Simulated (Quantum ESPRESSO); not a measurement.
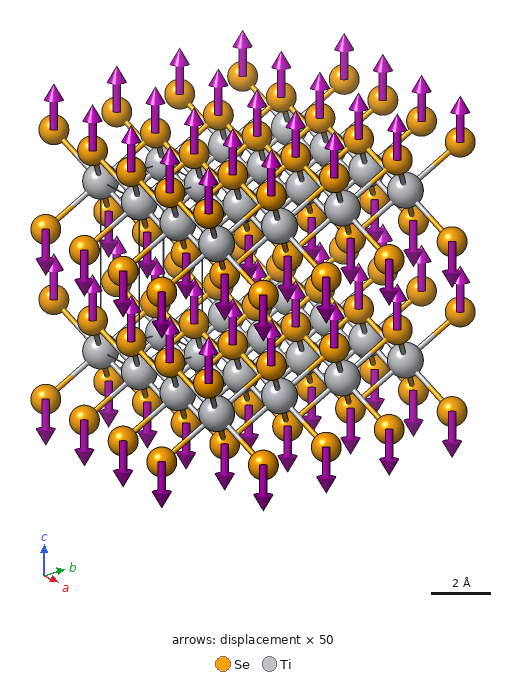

A relaxation of crystalline TiSe2 (set up in P-3m1). The starting structure is drawn; purple arrows show the displacements (the part carried along by the change of the cell is left out), 50 times their true length.

The picture is a ball-and-stick view of the cell of the calculation, repeated 3 × 3 × 1 with one cell outlined, seen slightly off an axis.

The run lets cell and atoms move.

Computed with Kohn-Sham DFT of a periodic cell, PBEsol, PseudoDojo 0.4.1 SR PBEsol standard (Quantum ESPRESSO 7.5).

Input
```
&CONTROL
  calculation = 'vc-relax'
  prefix = 'pwscf'
  outdir = './tmp'
  pseudo_dir = './pseudo'
  tprnfor = .true.
  tstress = .true.
  disk_io = 'low'
  nstep = 40
  forc_conv_thr = 0.0004
  etot_conv_thr = 1d-05
/
&SYSTEM
  ibrav = 0
  A = 3.536
  nat = 3
  ntyp = 2
  ecutwfc = 86
  nbnd = 31
  occupations = 'smearing'
  smearing = 'fd'
  degauss = 0.00367493
/
&ELECTRONS
  conv_thr = 6d-10
  electron_maxstep = 120
  mixing_beta = 0.5
/
&IONS
  ion_dynamics = 'bfgs'
/
&CELL
  cell_dynamics = 'bfgs'
  press = 0
  press_conv_thr = 0.3
/
ATOMIC_SPECIES
Se    78.9710 Se.upf
Ti    47.8670 Ti.upf
CELL_PARAMETERS alat
   1.0000000000    0.0000000000    0.0000000000
  -0.5000000000    0.8660254038    0.0000000000
   0.0000000000    0.0000000000    1.6979638009
ATOMIC_POSITIONS alat
Se     0.5000000000    0.2886751346    1.2646434389
Se    -0.0000000001    0.5773502692    0.4333203620
Ti     0.0000000000    0.0000000000    0.0000000000
K_POINTS automatic
9 9 5 0 0 0
```

Launched with:
```bash
OMP_NUM_THREADS=1 pw.x -in pw.in > pw.out
```

### Atoms of which element are displaced furthest, and by how much?

Selenium: up to 0.033 Å, against 0.000 Å for titanium.

### What happened in the run?

Over 12 geometry steps the energy falls by 20.1 meV per cell of the calculation. The largest force component goes from 0.098 to 0.0014 eV/Å. The pressure goes from −2.34 to 0.00 GPa. The largest moves relative to the cell, 0.033 Å, are those of Se atoms. Ti stays in place. Cell: a = b 3.536 → 3.478 Å (−1.6 %), c 6.004 → 5.917 Å (−1.4 %). Volume −4.7 %. Some distances before and after: Se–Ti 2.553 → 2.532 Å. The space group stays P-3m1 (No. 164). Cost: 22 min on 1 thread of Arm Neoverse V2, on a shared host, peak memory 0.21 GiB.
